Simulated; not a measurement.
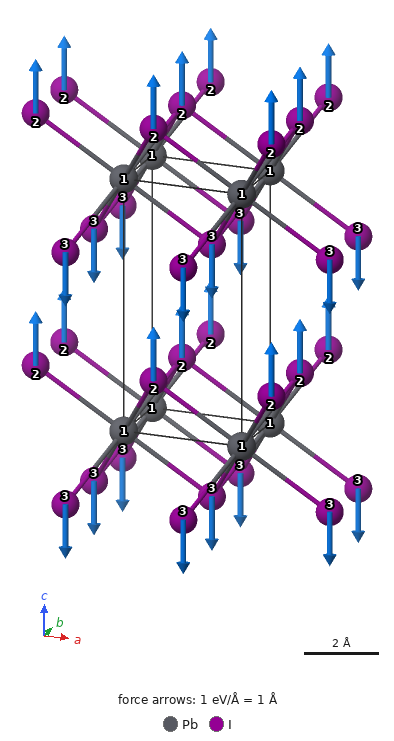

A changed version of a symmetric starting cell of PbI2 (made from another compound by putting Pb in place of Ge), with the computed forces as blue arrows. Besides, all lengths are scaled by −1.3 % (volume −3.8 %). The picture is a ball-and-stick view of the cell of the calculation, seen slightly off an axis.

Theory: DFT PBEsol, scalar-relativistic, plane waves, PAW. Settings: plane-wave cutoff 420 eV; k-point mesh 9 × 9 × 4; occupations gaussian; smearing width 0.02 eV; no spin polarisation.

### Describe the distortion and the response.

The atoms keep their fractional coordinates. No relaxation follows. The starting cell wasn't computed here and needn't be at equilibrium, so the pressure needn't be due to the change alone. Some distances before and after: I–Pb 3.042 → 3.002 Å. The space group stays P-3m1 (No. 164). The pressure is 8.2 GPa (not all of it need come from the change, since the unchanged cell can be under pressure at this level too). The principal stresses (compression positive) are 7.8 GPa along c and 8.4 GPa across it. The largest forces, 1.5 eV/Å, act on I2 and I3; on I2 it points along +c.

Time and hardware: the PBEsol single point behind this (3 atoms in its input) took 6.2 s of wall time on one thread (processor not recorded). The program was a development build.
